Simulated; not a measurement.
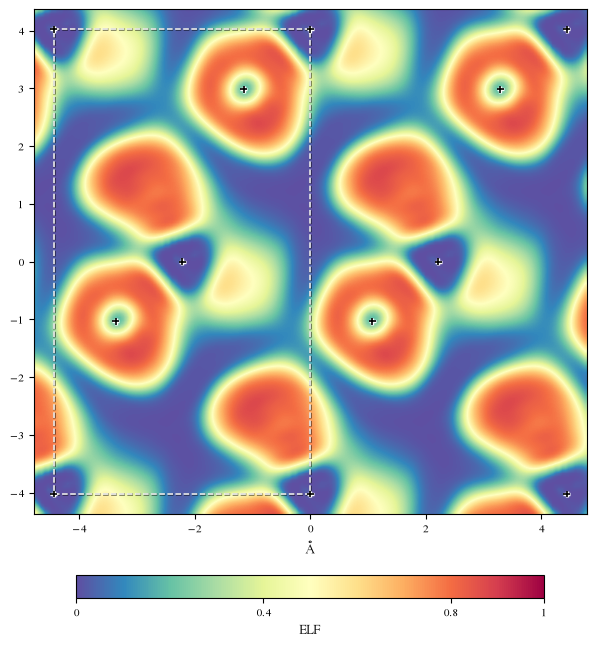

The ELF on a plane through atoms (crosses mark nuclei in the plane).

Level of theory: DFT PBE, scalar-relativistic, plane waves, PAW.

Candidates:
A. Zn3CdSe4, a = 8.27 Å, b = 8.27 Å, c = 10.13 Å, α = 90.00°, β = 90.00°, γ = 120.00°. Space group R3m; a cell that goes back to a database of computed crystals (as listed there, or changed since), not necessarily the ambient phase.
B. BPO4, a = 4.44 Å, b = 4.44 Å, c = 6.71 Å, α = 90.00°, β = 90.00°, γ = 90.00°. Space group I-4.
C. GaN, a = 4.55 Å, b = 4.55 Å, c = 4.55 Å, α = 90.00°, β = 90.00°, γ = 90.00°. Space group F-43m; a cell that goes back to a database of computed crystals (as listed there, or changed since), not necessarily the ambient phase.

### Which system is this?

Candidate B: BPO4 on the (101) plane of the conventional cell, which holds P and O. P–O (1.55 Å): the ELF peaks at about 0.85 between the atoms: a shared but strongly polarised pair.

Time and hardware: 3 timed runs behind this (inputs of 2 to 8 atoms) took 8.6 to 62 s of wall time each, on 1 to 2 threads of various AMD EPYC and Arm Neoverse processors. The hosts were shared, so the times are rough. The program was a development build.
